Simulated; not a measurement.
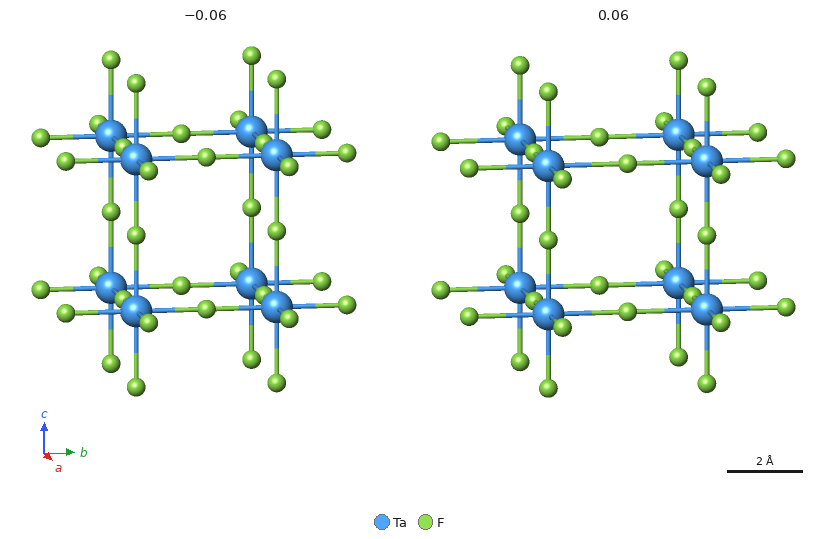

Crystalline TaF3 (set up in Pm-3m), under biaxial strain in the a–b plane (c relaxed, atoms fixed by symmetry), with energies (extrapolated to zero smearing) counted from the relaxed crystal, which is the row at zero. The picture shows the first and the last member. A ball-and-stick model of the cell of the calculation, seen slightly off an axis.

Computed with an electronic-structure code: DFT PBEsol, scalar-relativistic, plane waves, PAW. Set-up: plane-wave cutoff 420 eV; k-point mesh 14 × 14 × 14; occupations gaussian; smearing width 0.1 eV; no spin polarisation; force threshold 0.008 eV/Å.

| strain | energy (meV/atom) | a (Å) | c (Å) |
| --- | --- | --- | --- |
| −0.06 | 148.75 | 3.831 | 4.134 |
| −0.04 | 61.40 | 3.912 | 4.111 |
| −0.02 | 14.23 | 3.994 | 4.092 |
| 0.0 | 0.00 | 4.076 | 4.076 |
| 0.02 | 12.56 | 4.157 | 4.061 |
| 0.04 | ? | ? | ? |
| 0.06 | 97.40 | 4.320 | 4.035 |

### Estimate the missing row from the others, and compare with the calculation.

A parabola through three neighbouring rows (0.0, 0.02, 0.06) gives, with Lagrange weights, (−0.3333)(0.00) + (1.0000)(12.56) + (0.3333)(97.40) = 45.02 meV/atom. The calculation gives 46.59 meV/atom (a = 4.239 Å, c = 4.048 Å). The estimate is 1.57 meV/atom too low. From the first member to the last: F–Ta 1.915 → 2.160 Å, F–Ta 2.067 → 2.017 Å.

The whole series:

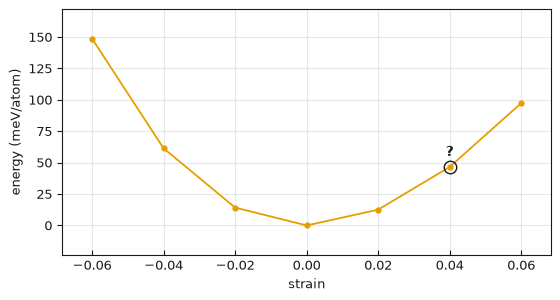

Each member starts from this one structure; whether another phase lies lower wasn't checked.

Wall times with 4 atoms in the input, where recorded: PBEsol single point, 9.4 s on one thread of Arm Neoverse V1; PBEsol cell relaxation (6 runs), 86 s to 2.3 min each on one thread of Intel Xeon Platinum 8488C (Sapphire Rapids). Launch command: `dft run input.yaml --threads 1 --pin off --max-ram 2560MiB --backend cpu --events-out ev --progress --plain --runs-dir out`. The times give a sense of scale, and aren't a controlled comparison. The hosts were shared, and the program was a development build.
